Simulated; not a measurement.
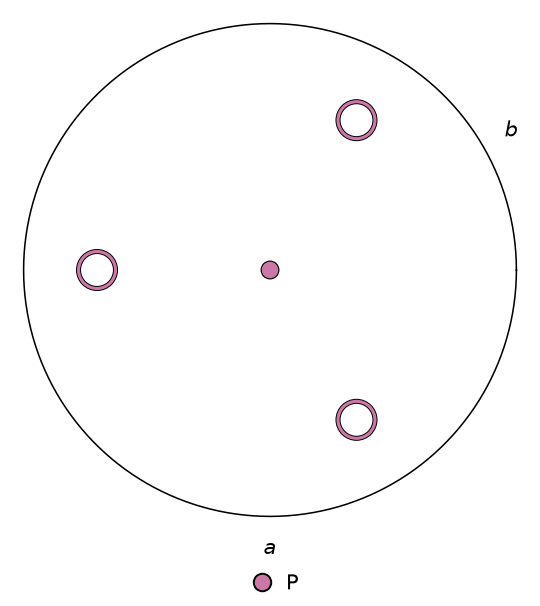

Crystal: BP, the input geometry of an electronic-structure calculation (not necessarily at equilibrium). Directions from one boron atom at (2/3, 1/3, 0) to its bonded neighbours, in stereographic projection down c (filled: above the plane of the page or in it, open: below). All values are computed from the atomic coordinates in the standard setting (tolerance 0.002 Å).

Neighbours are counted up to 2.22 Å for P.

```
B P
1.0
     3.19974    0.00000    0.00000
    -1.59987    2.77106    0.00000
     0.00000    0.00000    5.30562
B P
2 2
Direct
  0.66667 0.33333 0.00038
  0.33333 0.66667 0.50038
  0.66667 0.33333 0.37462
  0.33333 0.66667 0.87462
```

**How many neighbours are there, and at what angles?**

4: 3 P at 1.96 Å, 1 P at 1.99 Å. Angles between bonds: 109° (3×), 110° (3×).

**What is the site's symmetry in the crystal?**

Point group 3m (C3v), order 6: one threefold axis, three mirror planes. In P6_3mc, No. 186 this is Wyckoff position 2b.

A run of the PBE single point behind this (48 atoms in its input) took 2.7 s on 4 threads of Intel Xeon Platinum 8375C (Ice Lake), with a peak memory of 0.64 GiB. The host was shared, so the time is rough. The program was a development build.
